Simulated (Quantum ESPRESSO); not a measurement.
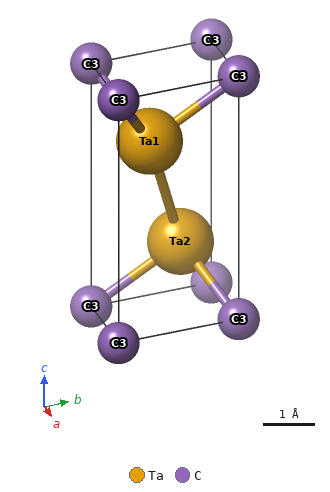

Figure 1. The structure as given in the input (ball-and-stick view of the cell of the calculation, seen slightly off an axis; atoms are numbered from 1 in the order of the input). Near neighbours in the crystal (not all of them lie inside the picture): Ta has 3 C at 2.18 Å and 12 Ta at 3.04 to 3.11 Å; C has 6 Ta at 2.18 Å.

Run report: Ta2C, geometry relaxation

- system: Ta2C (P-3m1, 3 atoms in the cell)
- method: Kohn-Sham DFT of a periodic cell, PBEsol, PseudoDojo 0.4 SR PBEsol stringent, no spin polarisation (Quantum ESPRESSO 7.5)

The structure derives from an entry of the Crystallography Open Database.

Input file
```python
import numpy as np
from ase.calculators.espresso import Espresso, EspressoProfile
import spglib
from ase import Atoms
from ase.io import read

atoms = read('Ta2C.cif')
cell, pos, num = spglib.standardize_cell((atoms.cell[:], atoms.get_scaled_positions(), atoms.numbers), to_primitive=True, symprec=1e-4)
atoms = Atoms(numbers=num, cell=cell, scaled_positions=pos, pbc=True)

input_data = {
    'control': {'calculation': 'scf', 'prefix': 'pwscf', 'outdir': './tmp', 'tprnfor': True, 'tstress': True, 'disk_io': 'low'},
    'system': {'ecutwfc': 132.0, 'nbnd': 39, 'occupations': 'smearing', 'smearing': 'mv', 'degauss': 0.00734986},
    'electrons': {'conv_thr': 6e-10, 'electron_maxstep': 120, 'mixing_beta': 0.5},
}
pseudopotentials = {'Ta': 'Ta.upf', 'C': 'C.upf'}
profile = EspressoProfile(command='pw.x', pseudo_dir='pseudo')
dft = Espresso(profile=profile, input_data=input_data, pseudopotentials=pseudopotentials, kpts=(4, 4, 2), koffset=(0, 0, 0))
atoms.calc = dft

from ase.optimize import BFGS
done = BFGS(atoms, trajectory='opt.traj').run(fmax=0.02, steps=30)
print('converged', done)
print(f'energy {atoms.get_potential_energy():.8f} eV')
print('forces (eV/A)')
print(np.round(atoms.get_forces(), 6))
print('stress (eV/A^3, Voigt)')
print(np.round(atoms.get_stress(), 8))
print(f'Fermi level {dft.get_fermi_level():.4f} eV')
```

File Ta2C.cif
```
data_Ta2C
_cell_length_a 3.10590000
_cell_length_b 3.10590000
_cell_length_c 4.94640000
_cell_angle_alpha 90.00000000
_cell_angle_beta 90.00000000
_cell_angle_gamma 120.00000000
_space_group_name_H-M_alt 'P-3m1'
_space_group_name_Hall '-P 3 2"'
_space_group_IT_number 164
loop_
_space_group_symop_operation_xyz
'x,y,z'
'-x,-y,-z'
'-y,x-y,z'
'y,-x+y,-z'
'-x+y,-x,z'
'x-y,x,-z'
'y,x,-z'
'-y,-x,z'
'x-y,-y,-z'
'-x+y,y,z'
'-x,-x+y,-z'
'x,x-y,z'
loop_
_atom_site_label
_atom_site_type_symbol
_atom_site_symmetry_multiplicity
_atom_site_Wyckoff_symbol
_atom_site_fract_x
_atom_site_fract_y
_atom_site_fract_z
_atom_site_occupancy
Ta1 Ta 2 d 0.6666666667 0.3333333333 0.7479900000 1
C1 C 1 a 0.0000000000 0.0000000000 0.0000000000 1
```

Hardware: 1 thread of INTEL XEON PLATINUM @ 2.10GHz (Emerald Rapids), 24 GiB of memory available, shared host.

Run as:
```bash
OMP_NUM_THREADS=1 python run.py
```

Log
```
Step          Energy          fmax
BFGS:    0   -17805.936791        0.214508
BFGS:    1   -17805.937881        0.093615
BFGS:    2   -17805.938130        0.000128
converged True
energy -17805.93812982 eV
forces (eV/A)
[[ 0.        0.        0.000128]
 [-0.       -0.       -0.000128]
 [ 0.       -0.        0.      ]]
stress (eV/A^3, Voigt)
[ 0.03235679  0.03235679  0.0228658  -0.         -0.          0.        ]
Fermi level 22.8667 eV
```

Trajectory as extended XYZ (Å, eV, eV/Å), 3 frames, from step=0 to step=2
```
3
Lattice="3.1059 0.0000 0.0000 -1.5530 2.6898 0.0000 0.0000 0.0000 4.9464" Properties=species:S:1:pos:R:3:forces:R:3 step=0 energy=-17805.93679
Ta    1.5530    0.8966    3.6999    0.0000   0.0000  -0.2145
Ta    0.0000    1.7932    1.2465    0.0000   0.0000   0.2145
C     0.0000    0.0000    0.0000    0.0000   0.0000   0.0000
3
Lattice="3.1059 0.0000 0.0000 -1.5530 2.6898 0.0000 0.0000 0.0000 4.9464" Properties=species:S:1:pos:R:3:forces:R:3 step=1 energy=-17805.93788
Ta    1.5530    0.8966    3.6968    0.0000   0.0000  -0.0936
Ta    0.0000    1.7932    1.2496    0.0000   0.0000   0.0936
C     0.0000    0.0000    0.0000    0.0000   0.0000   0.0000
3
Lattice="3.1059 0.0000 0.0000 -1.5530 2.6898 0.0000 0.0000 0.0000 4.9464" Properties=species:S:1:pos:R:3:forces:R:3 step=2 energy=-17805.93813
Ta    1.5530    0.8966    3.6944    0.0000   0.0000   0.0001
Ta    0.0000    1.7932    1.2520    0.0000   0.0000  -0.0001
C     0.0000    0.0000    0.0000    0.0000   0.0000   0.0000
```

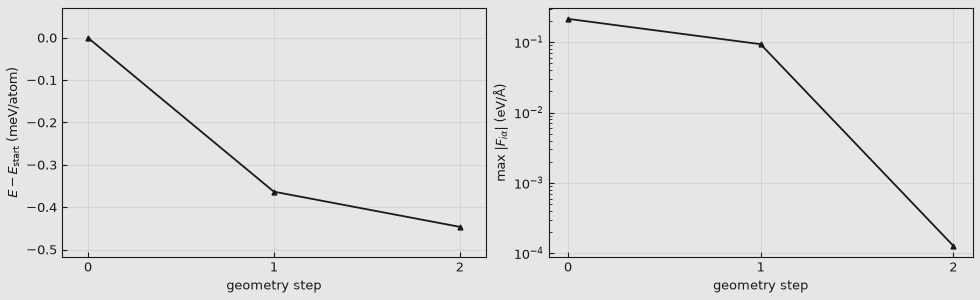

Figure 2. Progress of the relaxation, step by step (steps are counted from 0). The largest moves, 0.005 Å, are those of Ta1 and Ta2. C stays in place. The lattice vectors keep their values. Among the contacts that change: Ta1–Ta2 3.071 → 3.080 Å. The space group stays P-3m1 (No. 164). After 2 geometry steps the energy has fallen by 0.4 meV per atom. Largest force component: 0.21 eV/Å at the start, 0.00013 eV/Å at the end. (Atoms are counted from 1 in the order of the input.)

Summary

```json
{"quantity": "outcome", "value": "converged"}
{"quantity": "space group (tolerance 0.01 Å)", "value": "P-3m1 (164)"}
{"quantity": "electrons treated", "value": "58"}
{"quantity": "free energy", "value": "−17805.9397 eV"}
{"quantity": "Fermi energy", "value": "22.867 eV"}
{"quantity": "gap on the k-point mesh", "value": "none (metallic)"}
{"quantity": "pressure", "value": "−4.68 GPa"}
{"quantity": "final volume", "value": "41.32 Å³"}
{"quantity": "largest force (length of the vector) at the end", "value": "under 0.001 eV/Å"}
{"quantity": "final cell", "value": "a = 3.106 Å, b = 3.106 Å, c = 4.946 Å, α = 90.00°, β = 90.00°, γ = 120.00°"}
{"quantity": "wall time", "value": "77 s"}
{"quantity": "peak memory", "value": "0.16 GiB"}
```

Remarks

Further notes kept with the run: SCF correction compared to forces is large. Points of doubt noted for this run: coarse mesh. Spin–orbit coupling is left out, which matters for Ta. The k-point mesh may be coarse for a cell of this size, so the results may not be converged.
